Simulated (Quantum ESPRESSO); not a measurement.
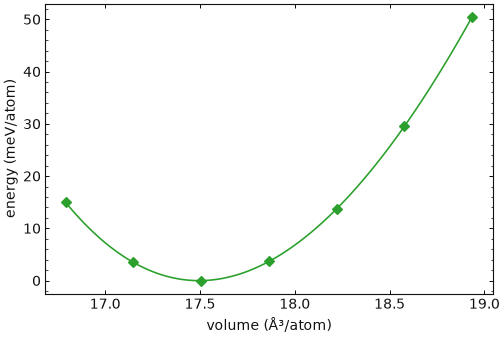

Plotted: energy against volume.

Method: plane-wave DFT, no spin polarisation; energies at scaled volumes of the given cell, shape and fractions fixed, counted from the fit's minimum, third-order Birch-Murnaghan fit (Quantum ESPRESSO 7.5). Level: PBEsol.

For which of these solids was it computed?
A. MoS₂, P6_3/mmc (No. 194)
B. ZrSe₂, P-3m1 (No. 164)
C. ZrO₂, P2_1/c (No. 14)

A, MoS₂: energy from 0.00 meV/atom to 50.48 meV/atom, V0 17.5 Å³/atom, B0 157 GPa. The others give: ZrSe₂, energy from 0.18 meV/atom to 32.79 meV/atom, V0 25.4 Å³/atom, B0 81.4 GPa; ZrO₂, energy from 0.42 meV/atom to 35.22 meV/atom, V0 11.65 Å³/atom, B0 239 GPa.

For MoS₂, limits of the calculation: shape and atomic fractions are frozen while scaling, which makes layered, chain and framework solids too stiff.

For ZrO₂, limits of the calculation: shape and atomic fractions are frozen while scaling, which makes layered, chain and framework solids too stiff.

For ZrSe₂, limits of the calculation: shape and atomic fractions are frozen while scaling, which makes layered, chain and framework solids too stiff.

Timing: 3 timed runs behind this (PBEsol equation of state; inputs of 3 to 12 atoms) took 5.9 to 14 min of wall time each, on 1 to 2 threads or MPI ranks of Arm Neoverse V1 or Arm Neoverse V2. Launch command of the longest: `OMP_NUM_THREADS=1 pw.x -in pw.in > pw.out`. The hosts were shared, so the times are rough.
